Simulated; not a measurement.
## WC: 6 runs along one coordinate

System: WC (2 atoms in the cell).
Method: DFT PBEsol, scalar-relativistic, plane waves, PAW, no spin polarisation.

The 6 runs differ only in the geometry, by a strain of the cell at fixed fractional positions. Against run 4, the strain is εyy = −0.01 η, εyz = η and εzz = −0.01 η. The structure derives from a Materials Project entry.

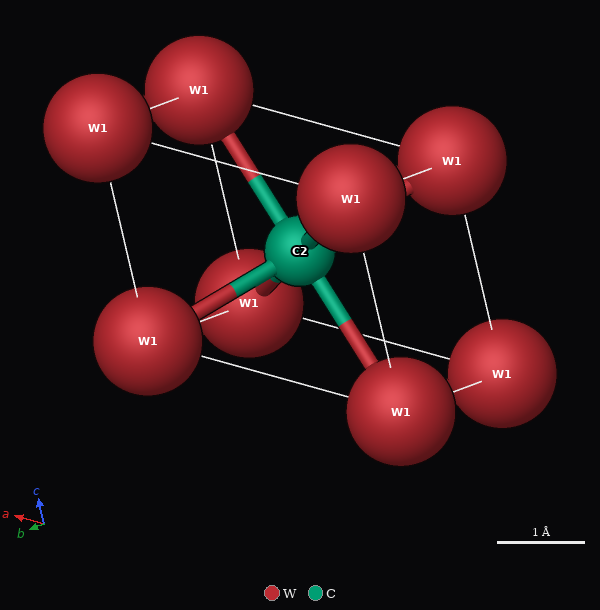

Figure 1. The structure of run 4 (ball-and-stick view of the reduced cell, seen at an oblique angle; atoms are numbered from 1 in the order of the input). An atom can appear more than once, as a periodic image.

**Input of run 4**
```yaml
crystal:
  lattice:
    - [0.0, 2.206388275, 2.206388275]
    - [2.192684, 0.013704275, 2.192684]
    - [2.192684, 2.192684, 0.013704275]
  atoms:
    - { symbol: W, position: [0.0, 0.0, 0.0] }
    - { symbol: C, position: [0.5, 0.5, 0.5] }
basis:
  ecutwfc: 420
kpoints:
  mp_grid: { grid: [18, 18, 18] }
hamiltonian:
  xc: pbesol
scf:
  occupations: { method: gaussian, width: 0.15 }
output:
  forces: true
  stress: true
  eigenvalues: true
```

Command:
```bash
dft run input.yaml --threads 1 --pin off --max-ram 2560MiB --backend cpu --events-out ev --progress --plain --runs-dir out
```

Run 5 differs from it as follows:
```diff
-    - [0.0, 2.206388275, 2.206388275]
-    - [2.192684, 0.013704275, 2.192684]
-    - [2.192684, 2.192684, 0.013704275]
+    - [0.0, 2.20912913, 2.20912913]
+    - [2.192684, 0.01644513, 2.192684]
+    - [2.192684, 2.192684, 0.01644513]
```

**Results, with one run withheld**

| run | strain parameter η (%) | free energy per atom, from the lowest run given (meV) | pressure (GPa) |
| --- | --- | --- | --- |
| 1 | −1.6251 | 1.79 | −10.06 |
| 2 | −1.1250 | 0.44 | −10.11 |
| 3 | −0.5000 | 0.00 | −10.12 |
| 4 | 0.0000 | 0.70 | −10.10 |
| 5 | 0.1250 | ? | ? |
| 6 | 0.2500 | 1.38 | −10.07 |

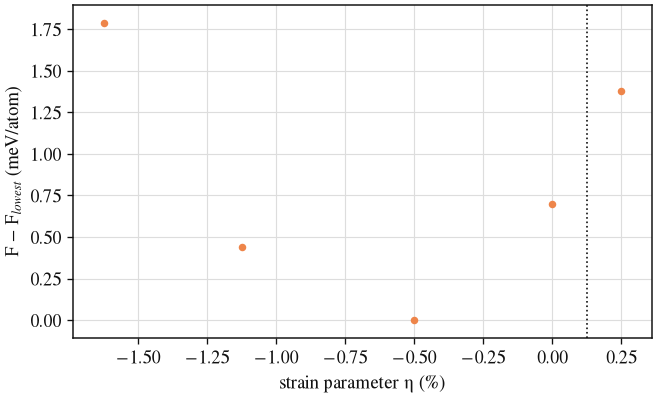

Figure 2. Free energy per atom of the runs given; the dotted line marks run 5.

Estimate the energy of run 5 from the others.

A cubic polynomial in the coordinate, fitted to the 5 runs given, misses them by at most 0.01 meV per atom. With x = η + 0.6000, it reads F = −0.020019 + 0.083891 x + 1.8265 x² + 0.02069 x³ (meV per atom). At run 5 it gives 1.01 meV per atom, and the run itself gives 1.01. The fit has its minimum at η = −0.6230 %.

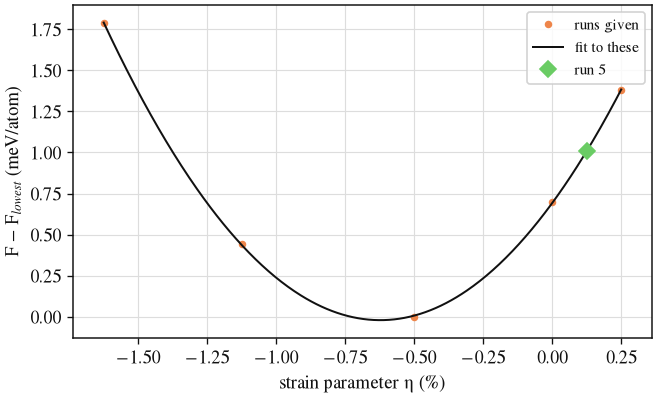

Figure 3. The fit and the withheld run.

**Output, shortened to warnings, some set-up lines, iterations and results (run 5)**
```
Basis set: ecut = 420 eV, 411 PW (Γ), exchange–correlation on 48×48×48 points (8 copies of the dense FFT grid, shifted against one another)
Symmetry: 8 space group operations
k-points: 865 of 5832
Initial density: superposition of atomic densities (neutral atoms: chi_scale 0, normalization atom), corrected by the library's trained network
[...]
SCF iter   1: F=—  HF=-10502.815458 eV  |F-HF|=—  |Δ(HF+E_count)|=         —  Δρ=6.82e-3  dr2=8.78e-3  ethr=1.77e-3  ⟨swp⟩=5.0  Hψ=121156  notcnv=0  defer=474
SCF iter   2: F=—  HF=-10502.814435 eV  |F-HF|=—  |Δ(HF+E_count)|=   1.02e-3  Δρ=4.46e-3  dr2=4.14e-3  ethr=4.88e-5  ⟨swp⟩=1.0  Hψ=21625  notcnv=0  defer=516
SCF iter   3: F=—  HF=-10502.813587 eV  |F-HF|=—  |Δ(HF+E_count)|=   8.47e-4  Δρ=5.17e-4  dr2=3.82e-5  ethr=2.30e-5  ⟨swp⟩=1.9  Hψ=14809  notcnv=0  defer=516
SCF iter   4: F=—  HF=-10502.813572 eV  |F-HF|=—  |Δ(HF+E_count)|=   1.58e-5  Δρ=1.12e-4  dr2=1.72e-6  ethr=2.12e-7  ⟨swp⟩=2.6  Hψ=19624  notcnv=0  defer=516
SCF iter   5: F=-10502.813571 eV  HF=-10502.813572 eV  |F-HF|=2.59e-8  |Δ(HF+E_count)|=   1.91e-8  Δρ=1.61e-5  dr2=3.71e-8  ethr=9.55e-9  ⟨swp⟩=2.0  Hψ=15580  notcnv=0  …
SCF iter   6: F=-10502.813572 eV  HF=-10502.813572 eV  |F-HF|=4.37e-11  |Δ(HF+E_count)|=   1.29e-8  Δρ=1.71e-6  dr2=1.81e-10  ethr=2.06e-10  ⟨swp⟩=6.0  Hψ=60247  notcnv=0
SCF 1 converged in 6 iterations: F = -10502.813572 eV  dr2 = 1.81e-10
SCF converged after 6 iterations
Free energy (F): -10502.813572 eV
Harris-Foulkes:  -10502.813572 eV  (|F-HF|=4.37e-11)
Internal energy: -10502.804400 eV  (E = F + TS)
E sigma→0 (E₀):  -10502.808986 eV
Entropy (-TS):   -0.009172 eV (-4.586 meV/atom)
Fermi energy:    21.600859 eV
--- Per-component energies (eV) ---
  E_band       = -63.991229
  E_kinetic    = 540.876569
  E_local      = -662.612321  (includes V_loc(G=0)·N_el)
  E_nonlocal   = 28.906291
  E_hartree    = 230.702171
  E_xc         = -313.736110
  E_vxc        = -299.039225  (∫ρ·V_xc dr)
  E_paw        = -8530.976353  (= ΣΔE_a)
  E_vpaw       = -133.526669  (= ΣTr[D̂ρ^β])
  E_aug_tail   = -0.000062  (compensation charges beyond the density's cutoff)
  E_ewald      = -1796.207479
  E_core_change = 0.242893  (= ΣΔE_core)
  E_smearing   = -0.009172  (= −TS)
  E_closure    = -0.000000  (closes the sum)
  Σ components = -10502.813572   (vs F -10502.813572, Δ=0.00e0)
--- Forces (eV/Å), atoms counted from 1 ---
  atom   1  W      0.00000000     0.00000000     0.00000000
  atom   2  C      0.00000000    -0.00000000    -0.00000000
  max |Σ_I F_I| component: 9.47e-30 eV/Å
--- Stress (GPa, compression-positive) ---
      -10.140854       0.000000      -0.000000
        0.000000     -10.056316      -2.136923
       -0.000000      -2.136923     -10.056316
  P = ⅓ Tr σ = -10.0845 GPa (-100.845 kbar)
```

Notes: Spin–orbit coupling is left out, which matters for W.

Cost: 6 timed runs behind this (PBEsol single point; inputs of 2 atoms) needed 12 to 13 s of wall time each (median 13 s), on one thread of Intel Xeon Platinum 8488C (Sapphire Rapids). The hosts were shared, and the program was a development build.
